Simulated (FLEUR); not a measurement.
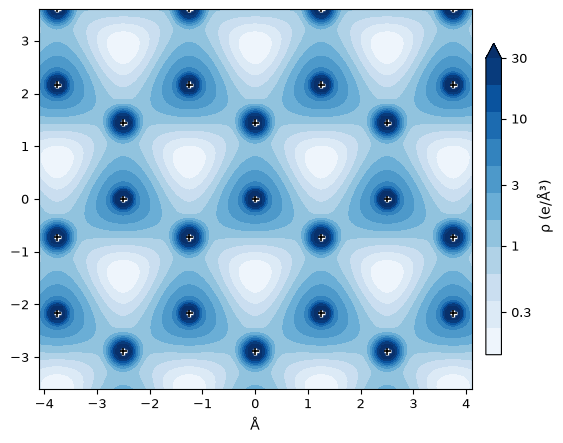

The total electron density on a plane through atoms (crosses mark nuclei in the plane).

Method: FLEUR, Kohn-Sham DFT of a periodic cell, PBE, all-electron.

Candidates:
A. Li₂O, a = 4.65 Å, b = 4.65 Å, c = 4.65 Å, α = 90.00°, β = 90.00°, γ = 90.00°. Space group Fm-3m; a cell that goes back to a database of computed crystals (as listed there, or changed since), not necessarily the ambient phase.
B. BN, a = 2.50 Å, b = 2.50 Å, c = 10.12 Å, α = 90.00°, β = 90.00°, γ = 120.00°. Space group R3m; a cell that goes back to a database of computed crystals (as listed there, or changed since), not necessarily the ambient phase.

Question: Which system is this?

Answer: Candidate B: BN on the (001) plane of the conventional cell, which holds N and B. B–N (1.44 Å): the density is about 1.8 e/Å³ at the midpoint.

Of two timed runs behind this (PBE single point; inputs of 2 to 3 atoms), the shorter took 21 s of wall time and the longer 8.1 min, on one thread of Arm Neoverse V2 or Intel Xeon 6975P-C (Granite Rapids). The hosts were shared with other jobs.
